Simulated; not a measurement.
# Single-point calculation, with input and output: In8SN8O2 (part 2 of 2)

Continued. System: In8SN8O2 (slab, 19 atoms in the cell). Method: DFT PBE, scalar-relativistic, plane waves, PAW, no spin polarisation; cutoff 420 eV, 3×4×1 k-mesh, Gaussian smearing of 0.1 eV. The structure derives from a Materials Project entry. It belongs to a series of runs on one base structure; here: the whole at its places in the relaxed adsorbed structure.

Geometry of the input (Å; fractional positions):
```
7.1402  0.0000  0.0000
0.0000  5.0489  0.0000
0.0000  0.0000  24.0279
In 0.2500  0.5000  0.3329
In 0.7500  0.5000  0.3329
N  0.5000  0.7500  0.3329
N  0.0000  0.7500  0.3329
In 0.5000  0.0000  0.4072
In 0.0000  0.0000  0.4072
N  0.7500  0.2500  0.4072
N  0.2500  0.2500  0.4072
In 0.7523  0.4924  0.4851
In 0.2479  0.5219  0.4784
N  -0.0031  0.7555  0.4842
N  0.5032  0.7453  0.4817
In 0.0034  0.0186  0.5573
In 0.4989  0.0067  0.5520
N  0.2570  0.2746  0.5539
N  0.7471  0.2276  0.5578
O  0.2525  0.7563  0.5949
S  0.2584  0.4522  0.6153
O  0.0719  0.3903  0.6399
```

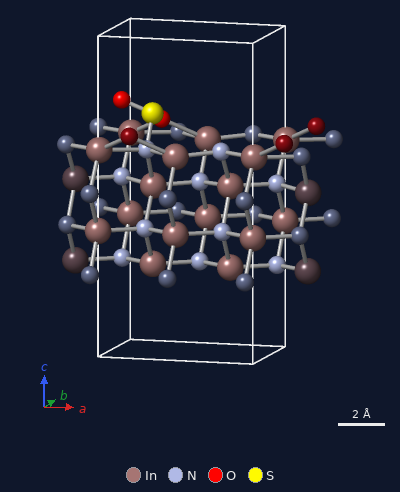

**Figure 1.** The structure as given in the input (ball-and-stick view of the cell of the calculation, with the vacuum cut short, seen slightly off an axis; neighbours outside the cell are drawn fainter).

## Output, continued
```
SCF iter   1: F=—  HF=-49883.271986 eV  |F-HF|=—  |Δ(HF+E_count)|=         —  Δρ=2.80e-3  dr2=6.71e-2  ethr=1.77e-3  p=-0.224 e·Å  D=-4.68e-2 V/Å  ΔV_dip=1.12 eV  dr2_dipole=5.48e-5  V_vac-E_F(+/−)=5.80/4.68 eV  ⟨swp⟩=7.1  Hψ=3045  notcnv=0  defer=22
efield: sawtooth ramp at fractional position 0.9664 (placed from the atoms, in the widest stretch of the axis that holds none; the zero of the levels goes with the place), width 0.0400; the density the first Hamiltonian is built on has a dipole p = -0.224 e·Å; the dipole correction subtracts the counter field D = -4.68e-2 V/Å, which shifts the + side's vacuum level by +1.12 eV against the − side's; the planar-averaged density in the ramp window peaks in size at 3.7e-6 e/Å³
preconditioner: auto → Resta (q_TF=auto, 2.063 Å⁻¹)  ε∞=2.3  [insulator: Δε(μ)=0.510 eV  Ē_g=13.925 eV  σ=0.100 eV  W_gap=1.00  n_scr=132 (ndim 8)  ℏωp=16.1 eV  f_vac=0.612  D(μ)=0.00/eV (n_scr^D=0)  ε∞_Penn≈2.3  vacuum switching on, ρ_ref=1.4e-2 e/Å³]
SCF iter   2: F=—  HF=-49883.278882 eV  |F-HF|=—  |Δ(HF+E_count)|=   6.90e-3  Δρ=2.22e-3  dr2=5.51e-2  ethr=4.14e-5  p=-0.231 e·Å  D=-4.82e-2 V/Å  ΔV_dip=1.16 eV  dr2_dipole=6.07e-3  V_vac-E_F(+/−)=5.84/4.69 eV  ⟨swp⟩=2.0  Hψ=1372  notcnv=0  defer=54
SCF iter   3: F=—  HF=-49883.275887 eV  |F-HF|=—  |Δ(HF+E_count)|=   2.99e-3  Δρ=1.18e-3  dr2=2.51e-2  ethr=3.40e-5  p=-0.262 e·Å  D=-5.48e-2 V/Å  ΔV_dip=1.32 eV  dr2_dipole=3.91e-3  V_vac-E_F(+/−)=5.88/4.57 eV  ⟨swp⟩=2.0  Hψ=832  notcnv=0  defer=54
SCF iter   4: F=—  HF=-49883.275385 eV  |F-HF|=—  |Δ(HF+E_count)|=   5.02e-4  Δρ=6.27e-4  dr2=3.21e-3  ethr=1.55e-5  p=-0.250 e·Å  D=-5.21e-2 V/Å  ΔV_dip=1.25 eV  dr2_dipole=4.30e-5  V_vac-E_F(+/−)=5.85/4.60 eV  ⟨swp⟩=1.9  Hψ=713  notcnv=0  defer=54
SCF iter   5: F=—  HF=-49883.275765 eV  |F-HF|=—  |Δ(HF+E_count)|=   3.80e-4  Δρ=2.23e-4  dr2=4.43e-4  ethr=1.98e-6  p=-0.257 e·Å  D=-5.36e-2 V/Å  ΔV_dip=1.29 eV  dr2_dipole=1.03e-5  V_vac-E_F(+/−)=5.87/4.58 eV  ⟨swp⟩=2.0  Hψ=1113  notcnv=0  defer=57
SCF iter   6: F=—  HF=-49883.275969 eV  |F-HF|=—  |Δ(HF+E_count)|=   2.05e-4  Δρ=7.80e-5  dr2=6.24e-5  ethr=2.74e-7  p=-0.258 e·Å  D=-5.38e-2 V/Å  ΔV_dip=1.29 eV  dr2_dipole=1.98e-7  V_vac-E_F(+/−)=5.87/4.58 eV  ⟨swp⟩=2.0  Hψ=829  notcnv=0  defer=57
SCF iter   7: F=—  HF=-49883.276270 eV  |F-HF|=—  |Δ(HF+E_count)|=   3.01e-4  Δρ=5.69e-5  dr2=4.03e-5  ethr=3.85e-8  p=-0.258 e·Å  D=-5.38e-2 V/Å  ΔV_dip=1.29 eV  dr2_dipole=6.25e-8  V_vac-E_F(+/−)=5.87/4.58 eV  ⟨swp⟩=2.0  Hψ=982  notcnv=0  defer=63
SCF iter   8: F=—  HF=-49883.276270 eV  |F-HF|=—  |Δ(HF+E_count)|=   8.61e-9  Δρ=1.92e-5  dr2=3.38e-6  ethr=2.49e-8  p=-0.258 e·Å  D=-5.39e-2 V/Å  ΔV_dip=1.29 eV  dr2_dipole=1.36e-9  V_vac-E_F(+/−)=5.87/4.58 eV  ⟨swp⟩=2.0  Hψ=787  notcnv=0  defer=63
SCF iter   9: F=—  HF=-49883.276272 eV  |F-HF|=—  |Δ(HF+E_count)|=   1.36e-6  Δρ=1.23e-5  dr2=1.75e-6  ethr=2.09e-9  p=-0.258 e·Å  D=-5.39e-2 V/Å  ΔV_dip=1.29 eV  dr2_dipole=6.04e-13  V_vac-E_F(+/−)=5.87/4.58 eV  ⟨swp⟩=2.0  Hψ=1175  notcnv=0  defer=63
SCF iter  10: F=—  HF=-49883.276272 eV  |F-HF|=—  |Δ(HF+E_count)|=   3.83e-7  Δρ=5.05e-6  dr2=2.59e-7  ethr=1.08e-9  p=-0.258 e·Å  D=-5.38e-2 V/Å  ΔV_dip=1.29 eV  dr2_dipole=2.58e-10  V_vac-E_F(+/−)=5.87/4.58 eV  ⟨swp⟩=2.0  Hψ=838  notcnv=0  defer=63
SCF iter  11: F=-49883.276272 eV  HF=-49883.276272 eV  |F-HF|=4.15e-10  |Δ(HF+E_count)|=   1.60e-7  Δρ=2.69e-6  dr2=7.26e-8  ethr=6.17e-11  p=-0.258 e·Å  D=-5.38e-2 V/Å  ΔV_dip=1.29 eV  dr2_dipole=4.76e-12  V_vac-E_F(+/−)=5.87/4.58 eV  ⟨swp⟩=17.4  Hψ=3777  notcnv=0
SCF 1 converged in 11 iterations: F = -49883.276272 eV  dr2 = 7.26e-8
  greatest PAW one-centre occupation: 0.986 electrons in one spin orbital (limit 2), on the In atom at site 12 (counted from 0), in its partial waves of l = 2
SCF converged after 11 iterations
Free energy (F): -49883.276272 eV
Harris-Foulkes:  -49883.276272 eV  (|F-HF|=4.15e-10)
Internal energy: -49883.276248 eV  (E = F + TS)
E sigma→0 (E₀):  -49883.276260 eV
Entropy (-TS):   -0.000025 eV (-0.001 meV/atom)
Fermi energy:    -0.452959 eV
Dipole field:    D = -0.053839 V/Å  (p = -0.257726 e·Å, saw-weighted, corrected)
Work function:   Φ+ = 5.8717 eV   Φ− = 4.5781 eV
Levels:          The Fermi level and band energies are counted from a zero that moves with the ramp; work functions are not
--- Per-component energies (eV) ---
  E_band       = -1666.747086
  E_kinetic    = 3422.603995
  E_local      = -129175.859428  (includes V_loc(G=0)·N_el)
  E_nonlocal   = 3442.366113
  E_hartree    = 62494.970920
  E_xc         = -2431.472821
  E_vxc        = -1660.550976  (∫ρ·V_xc dr)
  E_paw        = -35189.201120  (= ΣΔE_a)
  E_vpaw       = -2680.476581  (= ΣTr[D̂ρ^β])
  E_aug_tail   = 0.005715  (compensation charges beyond the density's cutoff)
  E_efield     = 0.006938  (sawtooth field / dipole correction)
  E_vefield    = -4.796178  (∫n·V_field dr)
  E_ewald      = 47553.303440
  E_smearing   = -0.000025  (= −TS)
  E_closure    = 0.000000  (closes the sum)
  Σ components = -49883.276272   (vs F -49883.276272, Δ=0.00e0)
--- Forces (eV/Å), atoms counted from 1 ---
  atom   1  In     0.01149781     1.67465817     0.75961111
  atom   2  In    -0.01169251     1.57497119     0.98509390
  atom   3  N     -0.04340447    -0.99357182    -0.44724400
  atom   4  N      0.04587288    -1.00286603    -0.41336353
  atom   5  In     0.27547726    -0.25982800    -0.40373660
  atom   6  In    -0.27766408    -0.30738917    -0.19450024
  atom   7  N      0.02079893    -0.26953798    -0.18336502
  atom   8  N     -0.01830255    -0.41919583    -0.10404267
  atom   9  In     0.00413576     0.00059982     0.00526775
  atom  10  In    -0.00173124    -0.00182661    -0.00239113
  atom  11  N      0.00004372     0.00064648    -0.00934588
  atom  12  N     -0.00491807     0.00116758     0.00581974
  atom  13  In    -0.00691247     0.00586930     0.00678221
  atom  14  In     0.00686357    -0.00036204    -0.00174004
  atom  15  N      0.00184596    -0.00604146    -0.00637939
  atom  16  N     -0.00124500    -0.00024136     0.00113423
  atom  17  O     -0.00270437    -0.00013171     0.00900589
  atom  18  S     -0.01534149    -0.00524583     0.00452061
  atom  19  O      0.01736434     0.00829786    -0.01111421
  max |Σ_I F_I| component: 2.75e-5 eV/Å
--- Band table (eV; the first three rows and the last of 7) ---
  k-point 0: bands = ["-22.3862", "-19.8869", "-16.5997", "-15.6487", "-15.5291", "-15.4817", "-15.3937", "-15.3092", "-15.0416", "-14.8673", "-14.4912", "-14.4657", "-14.4366", "-14.4194", "-14.3719", "-14.3590", "-14.3500", "-14.2978", "-14.2864", "-14.2558", "-14.2389", "-14.2110", "-14.1941", "-14.1779", "-14.1429", "-14.1250", "-14.1173", "-14.0991", "-14.0514", "-14.0421", "-14.0385", "-14.0105", "-13.9952", "-13.9345", "-13.9323", "-13.9258", "-13.9067", "-13.8811", "-13.8748", "-13.8341", "-13.8173", "-13.7786", "-13.7504", "-13.6474", "-12.6369", "-12.2178", "-12.1713", "-11.8421", "-11.7331", "-11.6557", "-10.9006", "-7.5661", "-6.9592", "-6.6106", "-5.5028", "-5.4708", "-5.3046", "-5.0892", "-5.0343", "-5.0103", "-4.4157", "-4.0458", "-3.7045", "-3.2374", "-3.1957", "-3.1669", "-3.0340", "-2.8548", "-2.8214", "-2.6527", "-2.6181", "-2.4259", "-2.2273", "-2.0956", "-1.9765", "-1.8653", "-1.3008", "-1.1936", "-0.8120", "-0.7812", "-0.7577", "-0.2080", "0.9505", "1.3271", "2.2142", "2.3789", "2.6755", "2.6999", "3.1311", "3.4078", "3.7223", "3.9786", "4.1784", "4.3388", "4.5150", "4.7768", "5.0427", "5.1611", "5.3462", "5.6659"]
  k-point 1: bands = ["-22.3665", "-19.9065", "-16.6459", "-15.6442", "-15.5238", "-15.4829", "-15.3927", "-15.3338", "-15.0426", "-14.9010", "-14.4901", "-14.4635", "-14.4472", "-14.4400", "-14.3928", "-14.3616", "-14.3247", "-14.3003", "-14.2824", "-14.2550", "-14.2377", "-14.2207", "-14.2000", "-14.1740", "-14.1556", "-14.1284", "-14.1197", "-14.0808", "-14.0631", "-14.0481", "-14.0409", "-13.9992", "-13.9642", "-13.9544", "-13.9429", "-13.9389", "-13.8958", "-13.8946", "-13.8686", "-13.8330", "-13.8150", "-13.7703", "-13.7458", "-13.4958", "-12.5377", "-12.1253", "-12.1162", "-12.0408", "-11.8689", "-11.5812", "-10.5757", "-7.6107", "-6.8650", "-6.6313", "-5.8410", "-5.7699", "-5.5605", "-5.3950", "-5.2831", "-5.2211", "-4.5282", "-4.0114", "-3.7578", "-3.4073", "-3.0518", "-3.0356", "-2.8858", "-2.7876", "-2.6193", "-2.5142", "-2.4680", "-2.3082", "-2.1893", "-2.0996", "-1.9268", "-1.6038", "-1.3577", "-1.0271", "-0.9596", "-0.8212", "-0.7183", "0.3535", "1.0413", "1.2053", "2.0555", "2.3969", "2.8047", "3.1933", "3.3326", "3.4206", "3.6184", "3.8316", "4.1895", "4.3540", "4.6434", "4.7719", "5.2047", "5.3622", "5.4919", "5.6198"]
  k-point 2: bands = ["-22.3463", "-19.9268", "-16.6915", "-15.6400", "-15.5196", "-15.4818", "-15.3889", "-15.3578", "-15.0428", "-14.9310", "-14.4893", "-14.4657", "-14.4595", "-14.4476", "-14.4147", "-14.3611", "-14.3099", "-14.3054", "-14.2775", "-14.2532", "-14.2459", "-14.2342", "-14.1890", "-14.1722", "-14.1535", "-14.1329", "-14.1124", "-14.1028", "-14.0838", "-14.0685", "-14.0655", "-13.9908", "-13.9783", "-13.9687", "-13.9577", "-13.9183", "-13.8967", "-13.8727", "-13.8581", "-13.8378", "-13.8241", "-13.7631", "-13.7411", "-12.9287", "-12.8200", "-12.2300", "-12.1528", "-12.0281", "-11.8859", "-11.5061", "-10.2269", "-7.7377", "-6.6762", "-6.5088", "-6.2762", "-6.1338", "-5.7679", "-5.7211", "-5.3966", "-5.3001", "-4.4574", "-4.2012", "-3.8312", "-3.5228", "-3.4027", "-3.0903", "-3.0024", "-2.7850", "-2.3699", "-2.1861", "-2.0342", "-1.8776", "-1.8712", "-1.8459", "-1.8121", "-1.7798", "-1.3776", "-1.1444", "-0.9399", "-0.8881", "-0.8545", "0.7665", "0.9242", "1.5969", "2.1425", "2.2614", "2.3062", "3.1457", "3.3422", "3.5400", "3.7755", "4.5306", "4.5694", "4.8275", "5.0167", "5.0327", "5.0578", "5.3898", "5.4340", "5.9268"]
  k-point 6: bands = ["-22.3664", "-19.9060", "-16.6423", "-15.6359", "-15.5162", "-15.4705", "-15.3855", "-15.3330", "-14.9996", "-14.9246", "-14.5229", "-14.4776", "-14.4265", "-14.4111", "-14.3962", "-14.3554", "-14.3260", "-14.3109", "-14.2859", "-14.2732", "-14.2414", "-14.2142", "-14.2070", "-14.1607", "-14.1433", "-14.1220", "-14.1072", "-14.0869", "-14.0717", "-14.0479", "-14.0394", "-13.9958", "-13.9897", "-13.9741", "-13.9573", "-13.9238", "-13.9121", "-13.8927", "-13.8800", "-13.8257", "-13.8039", "-13.7876", "-13.7705", "-13.3008", "-12.7622", "-12.3822", "-12.0663", "-11.9041", "-11.8204", "-11.6333", "-10.5821", "-7.6292", "-6.7547", "-6.6067", "-5.8093", "-5.4973", "-5.3574", "-5.2902", "-5.0663", "-4.7612", "-4.6446", "-4.0488", "-3.8115", "-3.5699", "-3.4421", "-3.2495", "-3.1017", "-2.9186", "-2.6709", "-2.6173", "-2.4180", "-2.2962", "-2.2041", "-2.0737", "-1.9328", "-1.8643", "-1.5644", "-1.4166", "-0.9296", "-0.8373", "-0.7467", "0.5934", "0.9345", "1.4300", "2.1626", "2.3773", "2.8843", "3.2499", "3.6188", "3.7998", "4.0647", "4.2808", "4.5061", "4.6062", "4.7614", "4.9472", "5.2757", "5.3473", "5.4577", "5.6741"]
```

## Results in brief

| quantity | value |
| --- | --- |
| outcome | converged |
| electrons treated | 162 |
| free energy | −49883.2763 eV |
| vacuum level above the Fermi level, top face | 5.87 eV |
| vacuum level above the Fermi level, bottom face | 4.58 eV |
| Fermi energy | −0.453 eV |
| gap on the k-point mesh | 0.51 eV |
| work function (upper face) | 5.87 eV |
| largest force (length of the vector) | 1.858 eV/Å |
| hardware | 4 threads of Arm Neoverse N1, 24 GiB of memory available, shared host |
| wall time | 32 s (CPU time 2.1 min) |
| peak memory | 1.9 GiB |
